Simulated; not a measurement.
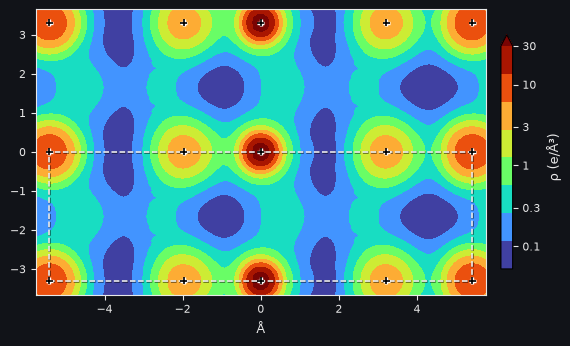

The valence electron density on a plane through atoms (crosses mark nuclei in the plane).

Method: DFT PBEsol, scalar-relativistic, plane waves, PAW.

Candidates:
A. Ti₃Al₅, a = 3.88 Å, b = 3.88 Å, c = 8.30 Å, α = 90.00°, β = 90.00°, γ = 90.00°. Space group P4/mmm; a structure from a database of computed crystals, not necessarily the ambient phase; computed without spin polarisation.
B. InGa₃N₄, a = 3.31 Å, b = 3.31 Å, c = 10.83 Å, α = 90.00°, β = 90.00°, γ = 120.00°. Space group P3m1; a structure from a database of computed crystals, not necessarily the ambient phase; computed pressure about −6 GPa in this cell.

Which candidate gave the map?

Candidate B: InGa₃N₄ on the (11̄0) plane of the conventional cell, which holds In, Ga and N. Ga–N (1.97 Å): ρ at the midpoint is about 0.72 e/Å³. In–N (2.20 Å): the density is about 0.53 e/Å³ at the midpoint.

Wall-clock times with 8 atoms in the input: PBEsol single point, 21 s on 2 threads of Arm Neoverse V1; PBEsol cell relaxation, 32 s on 2 threads of Arm Neoverse V2. The times give a sense of scale, and aren't a controlled comparison. The hosts were shared with other jobs. The program was a development build.
